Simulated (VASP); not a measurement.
**Run report: TaC, geometry relaxation (part 1 of 2)**

- system: TaC (Fm-3m, 2 atoms in the cell)
- method: Kohn-Sham DFT of a periodic cell, r2SCAN with rVV10, VASP PAW PBE potentials, recommended, no spin polarisation (VASP 6.6.1)

The structure derives from a Materials Project entry.

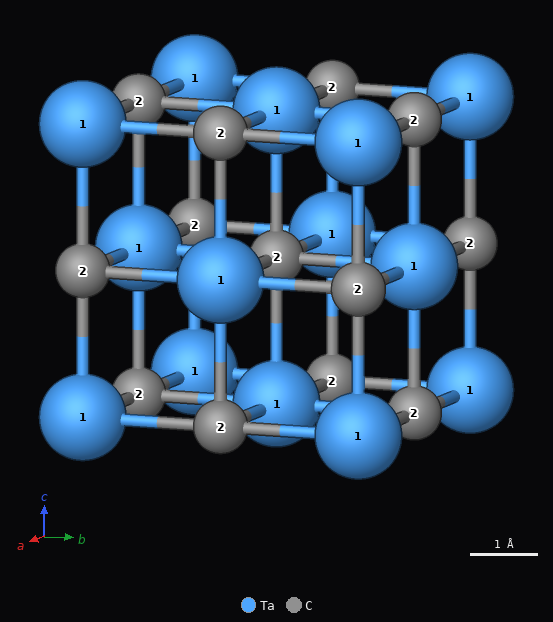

The structure as given in the input (ball-and-stick view of the cell 4 times as large as that of the calculation, set on its symmetry axes, seen slightly off an axis; atoms are numbered from 1 in the order of the input).

Summary

```json
{"quantity": "outcome", "value": "converged"}
{"quantity": "space group (tolerance 0.01 Å)", "value": "Fm-3m (225)"}
{"quantity": "electrons treated", "value": "15"}
{"quantity": "free energy", "value": "−59.6754 eV"}
{"quantity": "Fermi energy", "value": "8.388 eV"}
{"quantity": "gap on the k-point mesh", "value": "none (metallic)"}
{"quantity": "pressure", "value": "0.00 GPa"}
{"quantity": "final volume", "value": "22.20 Å³"}
{"quantity": "largest force (length of the vector) at the end", "value": "under 0.001 eV/Å"}
{"quantity": "final cell", "value": "a = 3.155 Å, b = 3.155 Å, c = 3.155 Å, α = 60.00°, β = 60.00°, γ = 60.00°"}
{"quantity": "hardware", "value": "1 thread of Intel Xeon (Emerald Rapids), 360 GiB of memory available, shared host"}
{"quantity": "wall time", "value": "9.1 min"}
{"quantity": "peak memory", "value": "0.33 GiB"}
```

Spin–orbit coupling is left out, which matters for Ta.

INCAR
```
SYSTEM = TaC
  PREC = Accurate
  ENCUT = 600
  EDIFF = 1E-7
  ISMEAR = 0
  SIGMA = 0.1
  LREAL = .FALSE.
  LASPH = .TRUE.
  NELM = 100
  ALGO = Normal
  ISIF = 3
  LWAVE = .FALSE.
  LCHARG = .FALSE.
  METAGGA = R2SCAN
  LMIXTAU = .TRUE.
  LUSE_VDW = .TRUE.
  IVDW_NL = 2
  BPARAM = 11.95
  CPARAM = 0.0093
  IBRION = 2
  NSW = 90
  EDIFFG = -0.005
```

KPOINTS
```
regular mesh
0
G
  16 16 16
  0 0 0
```

POSCAR
```
TaC
1.0
    0.0000000000      2.2338976900      2.2338976900
    2.2338976900      0.0000000000      2.2338976900
    2.2338976900      2.2338976900      0.0000000000
Ta C
1 1
Direct
    0.0000000000      0.0000000000      0.0000000000
    0.5000000000      0.5000000000      0.5000000000
```

Launch command:
```bash
cat potpaw_PBE.64/Ta_pv/POTCAR potpaw_PBE.64/C/POTCAR > POTCAR
mpirun -np 1 vasp_std > vasp.out
```

OSZICAR
```
N       E                     dE             d eps       ncg     rms          rms(c)
DAV:   1     0.492774117025E+02    0.49277E+02   -0.93065E+03  3190   0.153E+03
DAV:   2    -0.628297159850E+02   -0.11211E+03   -0.10817E+03  3619   0.349E+02
DAV:   3    -0.662924816153E+02   -0.34628E+01   -0.33953E+01  4131   0.543E+01
DAV:   4    -0.663471198933E+02   -0.54638E-01   -0.54392E-01  3845   0.614E+00
DAV:   5    -0.663480699058E+02   -0.95001E-03   -0.94966E-03  4044   0.651E-01    0.249E+01
DAV:   6    -0.590857280735E+02    0.72623E+01   -0.12778E+01  3505   0.354E+01    0.898E+00
DAV:   7    -0.595519131894E+02   -0.46619E+00   -0.38583E-01  3461   0.671E+00    0.523E+00
DAV:   8    -0.593800791125E+02    0.17183E+00   -0.32501E-01  3523   0.605E+00    0.108E+00
DAV:   9    -0.596727100480E+02   -0.29263E+00   -0.15055E-01  3349   0.407E+00    0.416E-01
DAV:  10    -0.596656593214E+02    0.70507E-02   -0.45477E-02  3647   0.186E+00    0.373E-01
DAV:  11    -0.596728998249E+02   -0.72405E-02   -0.69726E-03  3709   0.874E-01    0.168E-01
DAV:  12    -0.596749958296E+02   -0.20960E-02   -0.16200E-03  3314   0.487E-01    0.567E-02
DAV:  13    -0.596748934651E+02    0.10236E-03   -0.28796E-04  3876   0.176E-01    0.374E-02
DAV:  14    -0.596749507032E+02   -0.57238E-04   -0.67099E-05  3389   0.101E-01    0.271E-02
DAV:  15    -0.596749539481E+02   -0.32450E-05   -0.26445E-05  3533   0.426E-02    0.342E-03
DAV:  16    -0.596749586583E+02   -0.47101E-05   -0.28964E-06  3590   0.188E-02    0.168E-03
DAV:  17    -0.596749587528E+02   -0.94520E-07   -0.12139E-07  1806   0.403E-03
   1 F= -.59674959E+02 E0= -.59674060E+02  d E =-.596750E+02
       N       E                     dE             d eps       ncg     rms          rms(c)
DAV:   1    -0.596836186739E+02   -0.86600E-02   -0.41598E-01  3220   0.939E+00    0.126E+00
DAV:   2    -0.596743497366E+02    0.92689E-02   -0.15134E-02  3247   0.160E+00    0.467E-01
DAV:   3    -0.596727144994E+02    0.16352E-02   -0.59471E-03  3448   0.100E+00    0.102E-01
DAV:   4    -0.596721536676E+02    0.56083E-03   -0.39720E-03  3716   0.527E-01    0.622E-02
DAV:   5    -0.596728789515E+02   -0.72528E-03   -0.36102E-04  3596   0.210E-01    0.445E-02
DAV:   6    -0.596729449332E+02   -0.65982E-04   -0.31276E-04  3733   0.135E-01    0.124E-02
DAV:   7    -0.596729744614E+02   -0.29528E-04   -0.29218E-05  3253   0.691E-02    0.928E-03
DAV:   8    -0.596729620256E+02    0.12436E-04   -0.13534E-05  3477   0.406E-02    0.615E-03
DAV:   9    -0.596729726910E+02   -0.10665E-04   -0.80932E-06  3247   0.368E-02    0.308E-03
DAV:  10    -0.596729731688E+02   -0.47785E-06   -0.34303E-07  3397   0.590E-03    0.753E-04
DAV:  11    -0.596729731654E+02    0.34397E-08   -0.15350E-08  1658   0.143E-03
   2 F= -.59672973E+02 E0= -.59672089E+02  d E =0.198559E-02
       N       E                     dE             d eps       ncg     rms          rms(c)
DAV:   1    -0.596806901658E+02   -0.77170E-02   -0.20929E-01  3220   0.671E+00    0.891E-01
DAV:   2    -0.596760701075E+02    0.46201E-02   -0.76614E-03  3244   0.113E+00    0.328E-01
DAV:   3    -0.596752679322E+02    0.80218E-03   -0.28799E-03  3448   0.694E-01    0.682E-02
DAV:   4    -0.596746870000E+02    0.58093E-03   -0.27164E-03  3716   0.434E-01    0.574E-02
DAV:   5    -0.596753268167E+02   -0.63982E-03   -0.42212E-04  3530   0.205E-01    0.322E-02
DAV:   6    -0.596753564839E+02   -0.29667E-04   -0.16886E-04  3811   0.985E-02    0.951E-03
DAV:   7    -0.596753726766E+02   -0.16193E-04   -0.16729E-05  3259   0.514E-02    0.634E-03
DAV:   8    -0.596753639479E+02    0.87288E-05   -0.98449E-06  3440   0.353E-02    0.439E-03
DAV:   9    -0.596753734028E+02   -0.94549E-05   -0.53032E-06  3244   0.302E-02    0.169E-03
DAV:  10    -0.596753732275E+02    0.17530E-06   -0.19245E-07  2667   0.437E-03    0.378E-04
DAV:  11    -0.596753732469E+02   -0.19414E-07   -0.22605E-08  1634   0.150E-03
   3 F= -.59675373E+02 E0= -.59674479E+02  d E =-.414494E-03
```

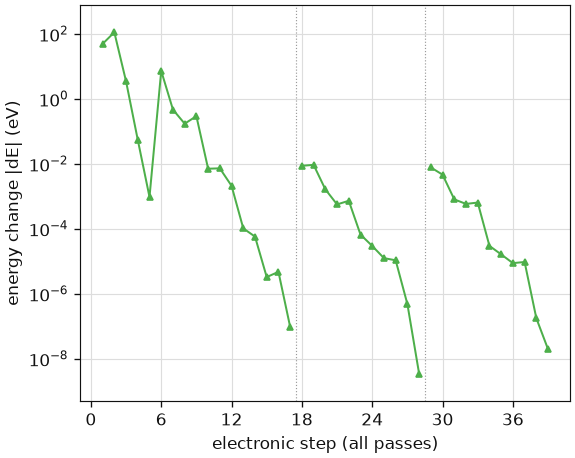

Convergence of the self-consistent field: energy change |dE| against the electronic step. Each stretch between dotted lines is the SCF of one geometry step of a relaxation. The 3 ionic steps take 11 to 17 electronic steps each. The density is held fixed in the first few steps, and dE rises again when its update begins.

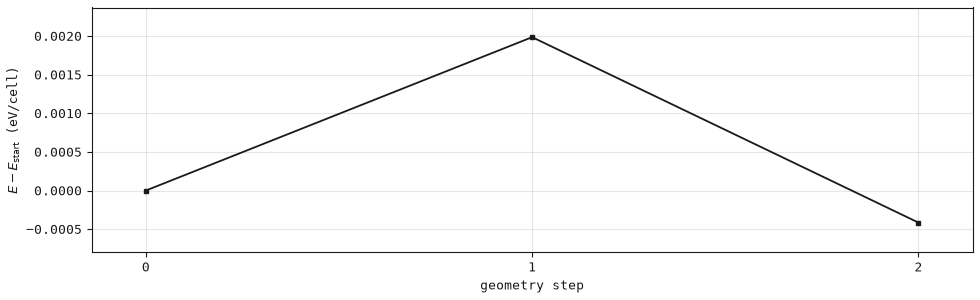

Progress of the relaxation, step by step (steps are counted from 0). Over 2 geometry steps the energy falls by 0.4 meV per cell of the calculation. All forces vanish by symmetry, so only the cell relaxes. No atom moves by more than 0.005 Å relative to the cell. 

Parts of OUTCAR
```
SYSTEM = TaC
   PREC = Accurate
   ENCUT = 600
   EDIFF = 1E-7
   ISMEAR = 0
   LREAL = .FALSE.
   LASPH = .TRUE.
   NELM = 100
   ISIF = 3
   METAGGA = R2SCAN
   IVDW_NL = 2
   BPARAM = 11.95
   IBRION = 2
   NSW = 90
   EDIFFG = -0.005

 ion  position               nearest neighbor table
   1  0.000  0.000  0.000-   2 2.23   2 2.23   2 2.23   2 2.23   2 2.23   2 2.23
   2  0.500  0.500  0.500-   1 2.23   1 2.23   1 2.23   1 2.23   1 2.23   1 2.23

  LATTYP: Found a face centered cubic cell.
 ALAT       =     4.4677953800

  Lattice vectors:

 A1 = (   0.0000000000,   2.2338976900,   2.2338976900)
 A2 = (   2.2338976900,   0.0000000000,   2.2338976900)
 A3 = (   2.2338976900,   2.2338976900,   0.0000000000)

Analysis of symmetry for initial positions (statically):
=====================================================================
 Subroutine PRICEL returns:
 Original cell was already a primitive cell.

 Routine SETGRP: Setting up the symmetry group for a
 face centered cubic supercell.

 Subroutine GETGRP returns: Found 48 space group operations
 (whereof 48 operations were pure point group operations)
 out of a pool of 48 trial point group operations.

The static configuration has the point symmetry O_h .

Analysis of symmetry for dynamics (positions and initial velocities):
=====================================================================
 Subroutine PRICEL returns:
 Original cell was already a primitive cell.

 Routine SETGRP: Setting up the symmetry group for a
 face centered cubic supercell.

 Subroutine GETGRP returns: Found 48 space group operations
 (whereof 48 operations were pure point group operations)
 out of a pool of 48 trial point group operations.

The dynamic configuration has the point symmetry O_h .

 Subroutine INISYM returns: Found 48 space group operations
 (whereof 48 operations are pure point group operations),
 and found     1 'primitive' translations

----------------------------------------------------------------------------------------

                                     Primitive cell

  volume of cell :      22.2956

  direct lattice vectors                    reciprocal lattice vectors
     0.000000000  2.233897690  2.233897690    -0.223824037  0.223824037  0.223824037
     2.233897690  0.000000000  2.233897690     0.223824037 -0.223824037  0.223824037
     2.233897690  2.233897690  0.000000000     0.223824037  0.223824037 -0.223824037

  length of vectors
     3.159208410  3.159208410  3.159208410     0.387674605  0.387674605  0.387674605

  position of ions in fractional coordinates (direct lattice)
     0.000000000  0.000000000  0.000000000
     0.500000000  0.500000000  0.500000000

  ion indices of the primitive-cell ions
   primitive index   ion index
                 1           1
                 2           2

----------------------------------------------------------------------------------------

 KPOINTS: regular mesh

Automatic generation of k-mesh.
 Grid dimensions read from file:
 generate k-points for:   16   16   16

 Generating k-lattice:

  Cartesian coordinates                     Fractional coordinates (reciprocal lattice)
    -0.013989002  0.013989002  0.013989002     0.062500000  0.000000000  0.000000000
     0.013989002 -0.013989002  0.013989002     0.000000000  0.062500000  0.000000000
     0.013989002  0.013989002 -0.013989002     0.000000000  0.000000000  0.062500000

  Length of vectors
     0.024229663  0.024229663  0.024229663

  Shift w.r.t. Gamma in fractional coordinates (k-lattice)
     0.000000000  0.000000000  0.000000000

 Subroutine IBZKPT returns following result:
 ===========================================

 Found    145 irreducible k-points:

 Following reciprocal coordinates:
            Coordinates               Weight
  0.000000  0.000000  0.000000      1.000000
  0.062500  0.000000  0.000000      8.000000
  0.125000  0.000000  0.000000      8.000000
  0.187500  0.000000  0.000000      8.000000
  0.250000  0.000000  0.000000      8.000000
  0.312500  0.000000  0.000000      8.000000
  0.375000  0.000000  0.000000      8.000000
  0.437500  0.000000  0.000000      8.000000
  0.500000  0.000000  0.000000      4.000000
  0.062500  0.062500  0.000000      6.000000
  0.125000  0.062500  0.000000     24.000000
  0.187500  0.062500  0.000000     24.000000
  0.250000  0.062500  0.000000     24.000000
  0.312500  0.062500  0.000000     24.000000
  0.375000  0.062500  0.000000     24.000000
  0.437500  0.062500  0.000000     24.000000
  0.500000  0.062500  0.000000     24.000000
 -0.437500  0.062500  0.000000     24.000000
 -0.375000  0.062500  0.000000     24.000000
 -0.312500  0.062500  0.000000     24.000000
 -0.250000  0.062500  0.000000     24.000000
 -0.187500  0.062500  0.000000     24.000000
 -0.125000  0.062500  0.000000     24.000000
 -0.062500  0.062500  0.000000     12.000000
 [... further k-points ...]
```
